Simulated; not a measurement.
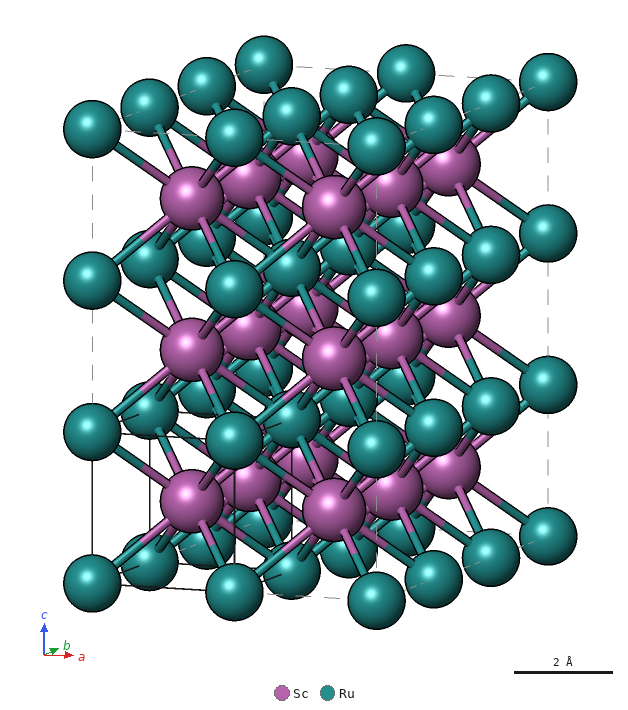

Structure drawing (ball-and-stick), viewed slightly off an axis. The solid frame is a single conventional unit cell within a 2×3×3 block. Cell: a = 3.139 Å, b = 3.139 Å, c = 3.139 Å, α = 90.00°, β = 90.00°, γ = 90.00°.

State composition, symmetry and coordination.

Composition: ScRu. Its lattice is primitive cubic, its space group Pm-3m (No. 221). Its structure type: caesium chloride (CsCl, B2) type. The cell holds 2 atoms (1 Sc, 1 Ru), Z = 1. About every Sc there are eight Ru in a cubic arrangement at about 2.7 Å. Each Ru atom is coordinated by eight Sc in a cubic arrangement at about 2.7 Å. Some metal-metal contacts may not be counted. The bonds build a three-dimensional framework.

The structure comes from a structure as deposited in the Crystallography Open Database. The cell was then strained or its atoms displaced on purpose. A calculation with the program used it as input.

At this level of theory the cell isn't at rest (compressed, at 11 GPa), so its distances can differ from those at equilibrium, the more so the softer the solid.

Cost: the PBE single point behind this (2 atoms in its input) took 7.3 s (wall time) on one thread (processor not recorded). The command was `dft run input.yaml --threads 1 --pin off --max-ram 1331MiB --backend cpu --events-out ev --progress --plain --runs-dir out`. The program was a development build.
